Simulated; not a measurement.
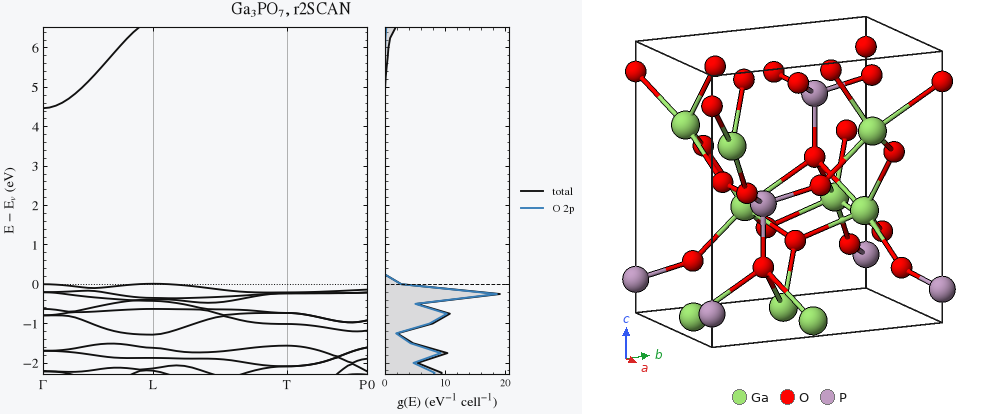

Band structure and density of states, beside the structure. Energies are counted from the top of the valence band. The partial curves are projected on Löwdin-orthogonalised atomic shells.

The material is Ga3PO7, space group R3m (No. 160), 11 atoms in the cell.

Method: DFT with r2SCAN, PAW plane waves, no spin polarisation, 4×4×4 k mesh, 500 eV cutoff, Fermi-Dirac smearing of 0.1 eV.

Is there a gap? Give its size, its kind and where the band edges lie.

Answer. The bands leave a gap. The gap along this path is 4.46 eV, from the valence-band top at L to the conduction-band bottom at Γ; the smallest direct gap, at Γ, is only slightly larger at 4.47 eV.

Where is the tallest peak in the window, and which states make it?

Answer. The tallest peak in the window is at −0.3 eV; by projected weight it is O 2p almost alone.

How many bands meet at the valence-band top?

Answer. The top valence level at L is a single band, not degenerate (spin aside).

Which states form the top of the valence band?

Answer. By projected weight, the top eV of the valence band is O 2p almost alone.

The atoms aren't at rest in this cell (largest force 0.5 eV/Å), so the relaxed material can differ. The cell is at 5 GPa in this functional.

The run behind this (11 atoms in its input) took 1.8 min of wall time on one thread (processor not recorded). The program was a development build.
